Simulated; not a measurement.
AlNi: several calculations on one system

**1. Relaxation**

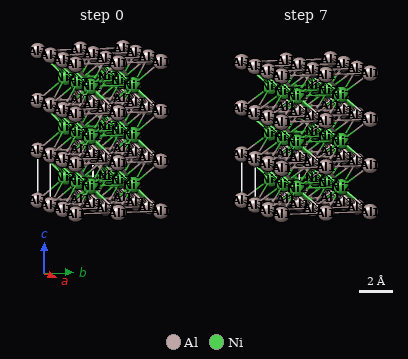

The structure of a crystal of AlNi (set up in Cmmm) before (left) and after (right) a relaxation, at one scale.

Style: ball-and-stick. Shown: the cell of the calculation, repeated 3 × 2 × 3 with one cell outlined, slightly off an axis.

Computed with DFT PBEsol, scalar-relativistic, plane waves, PAW. Set-up: plane-wave cutoff 420 eV; k-point mesh 16 × 16 × 14; occupations gaussian; smearing width 0.1 eV; no spin polarisation; cell and atoms relaxed; force threshold 0.005 eV/Å; at most 80 steps.

Question: What changed between the two?

Answer: The atoms keep their places relative to the cell (all moves are under 0.005 Å). Cell: a = b 2.752 → 2.859 Å (+3.9 %), c 3.099 → 2.869 Å (−7.4 %), γ 90.4° → 90.0°. Volume −0.1 %. Some distances before and after: Al1–Al1 2.752 → 2.859 Å, Ni2–Ni2 2.752 → 2.859 Å, Al1–Ni2 2.493 → 2.479 Å. Within 0.06 Å the space group is P4/mmm at the start and Pm-3m at the end; at a tighter tolerance it can be lower. Over 5 accepted moves (7 points after the start) the energy falls by 44.0 meV per cell of the calculation. All forces vanish by symmetry, so only the cell relaxes. The pressure goes from 0.35 to 0.00 GPa. At 2 points the geometry stayed and the basis and grid were re-selected for the new cell (energy shift of 0.5 meV per cell of the calculation at most each time).

**2. Relaxation**

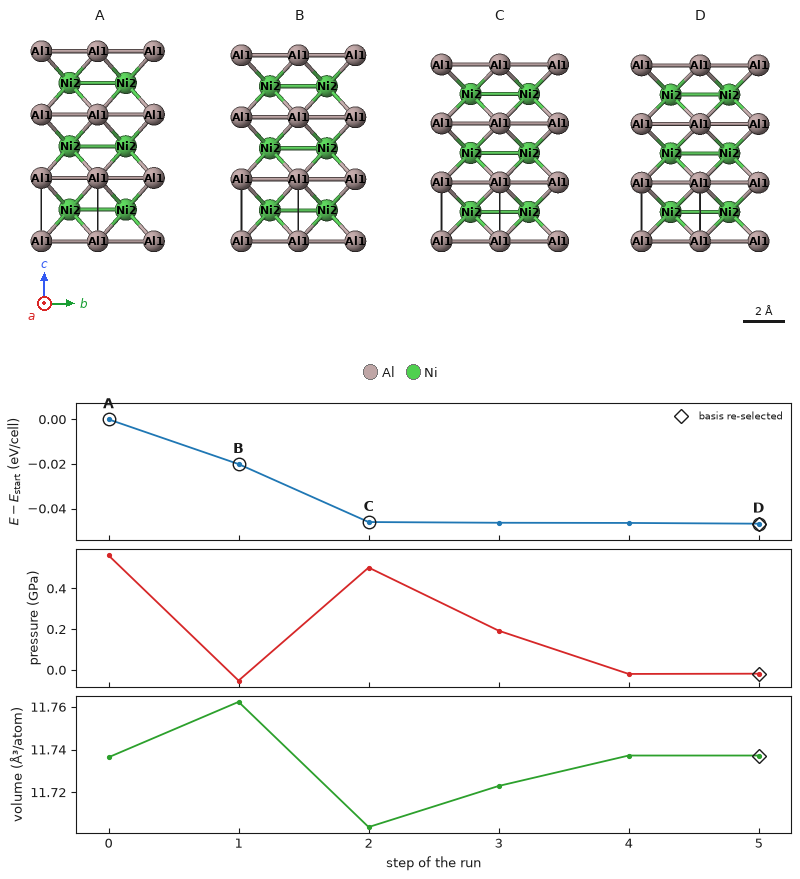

Frames of a relaxation of crystalline AlNi (set up in Cmmm), marked on the history of the run. Style: ball-and-stick. Shown: the cell of the calculation, repeated 1 × 2 × 3 with one cell outlined, along the a axis.

Method: DFT r2SCAN, scalar-relativistic, plane waves, PAW. (plane-wave cutoff 500 eV; k-point mesh 16 × 16 × 14; occupations gaussian; smearing width 0.1 eV; no spin polarisation; cell and atoms relaxed; force threshold 0.005 eV/Å; at most 80 steps)

What happens along the run?

Answer. The atoms keep their places relative to the cell (all moves are under 0.005 Å). The drawn cell changes at constant volume: a = b 2.752 → 2.860 Å (+3.9 %), c 3.099 → 2.870 Å (−7.4 %), γ 90.4° → 90.0°. Among the contacts that change: Al1–Al1 2.752 → 2.860 Å, Ni2–Ni2 2.752 → 2.860 Å, Al1–Ni2 2.493 → 2.480 Å. Within 0.06 Å the space group is P4/mmm at the start and Pm-3m at the end; at a tighter tolerance it can be lower. Over 4 accepted moves (5 points after the start) the energy falls by 46.8 meV per cell of the calculation. All forces vanish by symmetry, so only the cell relaxes. The pressure goes from 0.56 to −0.02 GPa. At 1 point the geometry stayed and the basis and grid were re-selected for the new cell (energy shift of 0.3 meV per cell of the calculation at most each time). The run took 91 s on 1 thread of Intel(R) Xeon(R) 6975P-C (Granite Rapids), on a shared host, peak memory 0.66 GiB. Energy changes below include the shifts from bases selected anew. From step 0 to 1: volume +0.2 %, energy −20.1 meV per cell of the calculation. From step 1 to 2: volume −0.5 %, energy −26.0 meV per cell of the calculation. From step 2 to 5: volume +0.3 %, energy −0.7 meV per cell of the calculation.

```
step  E − E(0), meV/atom  pressure, GPa  volume, Å³/atom                      note
   0                0.00           0.56           11.736                          
   1              -10.03          -0.05           11.762                          
   2              -23.02           0.50           11.704                          
   3              -23.18           0.19           11.723                          
   4              -23.22          -0.02           11.737                          
   5              -23.39          -0.02           11.737  same geometry, new basis
```

**3. A change**

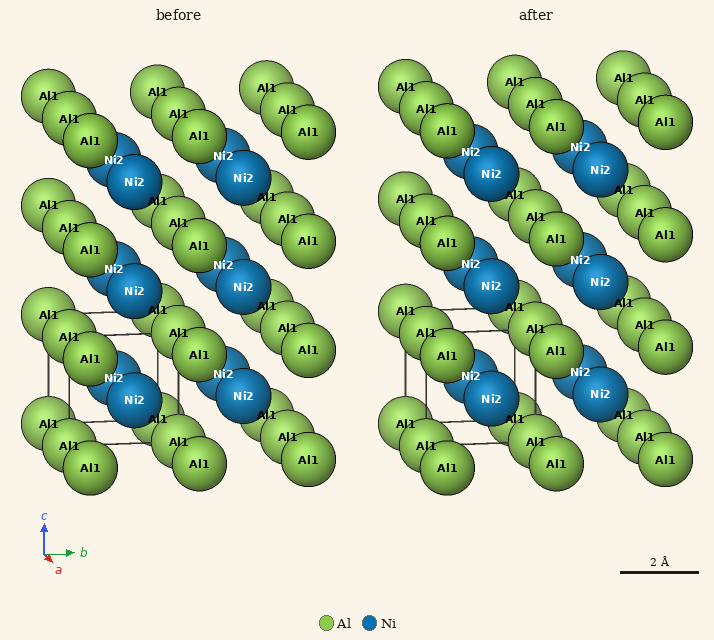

Left: crystalline AlNi (set up in P4/mmm). Right: the same structure after one change, at the same scale. The picture is a spheres-only view of the cell of the calculation, repeated 2 × 2 × 3 with one cell outlined, seen slightly off an axis.

Method: DFT r2SCAN, scalar-relativistic, plane waves, PAW. (plane-wave cutoff 500 eV; k-point mesh 18 × 18 × 18; occupations gaussian; smearing width 0.1 eV; no spin polarisation)

Question: What was changed?

Answer: Strain along c alone, +3.0 %, is applied. Symmetry leaves the atoms no freedom, so this is a single point.

Question: What does the change do?

Answer: Some distances before and after: Al–Al 2.863 → 2.860 to 2.956 Å, Ni–Ni 2.863 → 2.860 to 2.956 Å, Al–Ni 2.480 → 2.505 Å. The space group, which depends on the tolerance, stays P4/mmm (No. 123). The energy rises by 7.1 meV per atom. The pressure goes from 0.0 to −4.9 GPa. The principal stresses (compression positive) are −6.3 GPa along c and −4.2 GPa across it. All forces vanish by symmetry.

**4. Series**

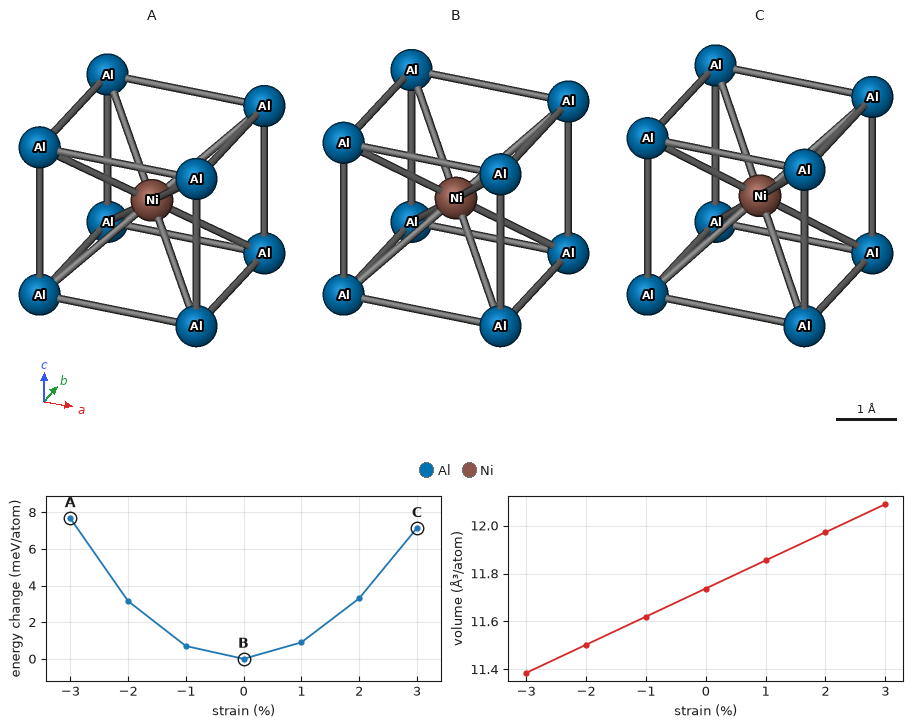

Members of a series of calculations on solid AlNi (set up in P4/mmm), marked on the first curve. The picture is a ball-and-stick view of the cell of the calculation, seen from a free direction.

Level of theory: DFT r2SCAN, scalar-relativistic, plane waves, PAW. Settings: plane-wave cutoff 500 eV; k-point mesh 18 × 18 × 18; occupations gaussian; smearing width 0.1 eV; no spin polarisation.

### Which kind of strain is it, and how does the structure respond?

Strain along c alone, the other axes held, atoms relaxed. A (strain −3.0 %): energy change 7.7 meV/atom, volume 11.39 Å³ per atom. B (strain 0.0 %): energy change 0.0 meV/atom, volume 11.74 Å³ per atom. C (strain 3.0 %): energy change 7.1 meV/atom, volume 12.09 Å³ per atom. The rest compares A with C. The drawn cell changes as follows: a = b unchanged at 2.860 Å, c 2.784 → 2.956 Å (+6.2 %); the volume changes by +6.2 %. Among the bonded contacts that change: Al–Al 2.784 → 2.956 Å, Ni–Ni 2.784 → 2.956 Å, Al–Ni 2.455 → 2.505 Å.
